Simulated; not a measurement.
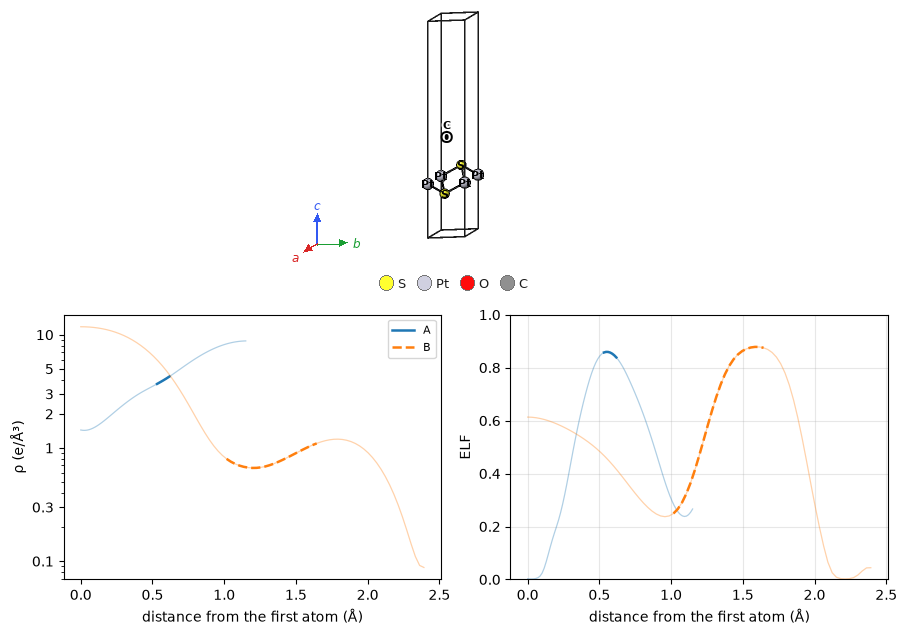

Figure 1: PtCS₂O (slab). Valence electron density and electron localisation function along straight lines between neighbouring atoms. Thin, pale parts lie inside the atomic spheres. The structure is drawn too.

A point of a scan over the structure, not its minimum; not relaxed (largest force 1.6 eV/Å); PAW files of the earlier set (soft_1).

Method: DFT PBE+D3(BJ), scalar-relativistic, plane waves, PAW.

Core electrons are frozen (PAW), and the valence fields are smoothed inside the atomic spheres.

The calculation's input:

```
crystal:
  lattice:
    - [3.5415278079, 0.0, 0.0]
    - [-1.7707639039, 3.0670530498, 0.0]
    - [0.0, 0.0, 21.0335307746]
  atoms:
    - { symbol: S, position: [0.6666666667, 0.3333333333, 0.1901725413] }
    - { symbol: Pt, position: [0.0, 0.0, 0.2492099612] }
    - { symbol: S, position: [0.3333333333, 0.6666666667, 0.308247381] }
    - { symbol: O, position: [0.5, 1.3333333333, 0.4461224735] }
    - { symbol: C, position: [0.5, 1.3333333333, 0.5007970791] }
basis:
  ecutwfc: 420
kpoints:
  mp_grid: { grid: [9, 9, 1] }
hamiltonian:
  xc: pbe
  pseudopotentials: { kind: paw, paw: { folder: soft_1 } }
  dispersion: d3bj
scf:
  occupations: { method: gaussian, width: 0.05 }
output:
  forces: true
  eigenvalues: true
  write_density: true
  write_potential: true
  elf: true
  volumetric_format: npy
efield:
  axis: 3
  dipole_correction: true
  ramp_width: 0.04
```

Launched as:

```sh
dft run input.yaml --threads 1 --pin off --max-ram 3072MiB --backend cpu --events-out ev --progress --plain --runs-dir out
```

**Which curve belongs to which contact (C–O and Pt–S)? The first atom named is at distance zero.**

Curve A: C–O (1.15 Å): ρ is about 4 e/Å³ halfway; the ELF peaks at about 0.85 between the atoms (inside overlapping PAW spheres, so only a guide): a short, multiple covalent bond. Curve B: Pt–S (2.39 Å): the density is about 0.67 e/Å³ at the midpoint; the ELF peaks at about 0.90 in the valence shell of S, 0.8 Å from its nucleus, and is about 0.45 at the midpoint.

The PBE+D3(BJ) single point behind this (5 atoms in its input) needed 27 s on one thread of Arm Neoverse V2, with a peak memory of 0.48 GiB. The host was shared with other jobs. The program was a development build.
